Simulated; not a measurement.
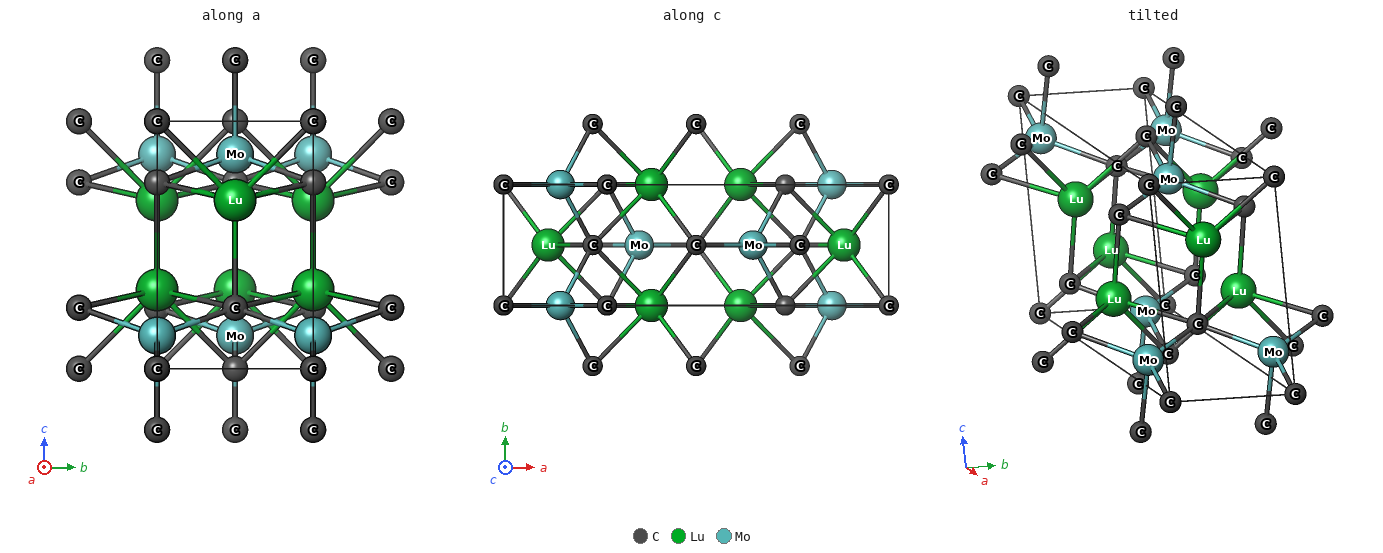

View along the a axis, along the c axis and slightly off an axis, drawn as a ball-and-stick model. The box is the conventional unit cell; atoms on or close to its faces, edges and corners are drawn wherever they repeat. A few atoms beyond the faces are included.

Lattice: a = 11.24 Å, b = 3.33 Å, c = 5.59 Å, α = 90.00°, β = 109.28°, γ = 90.00°.

The composition is Lu₂Mo₂C₃.

Q: Identify the Bravais lattice.

A: Base-centred monoclinic.

Q: Which space group does it belong to?

A: C2/m (No. 12), with C on 4i, C on 2a, Lu on 4i and Mo on 4i.

Q: What is the coordination of Lu?

A: Five C at about 2.3 to 2.5 Å. Some metal-metal contacts may not be counted.

Q: What is Mo bonded to?

A: Each Mo has four C at about 2.0 to 2.1 Å. Some metal-metal contacts may not be counted.

Q: Describe the bonded network.

A: The bonds build a three-dimensional framework.

Origin of the cell: a structure listed in the Materials Project. The geometry was optimised with DFT PBE, scalar-relativistic, plane waves, PAW.

Timing: the PBE cell relaxation behind this (7 atoms in its input) needed 1.8 min of wall time on 8 threads of Arm Neoverse N1, with a peak memory of 1.1 GiB. The host was shared with other jobs. The program was a development build.
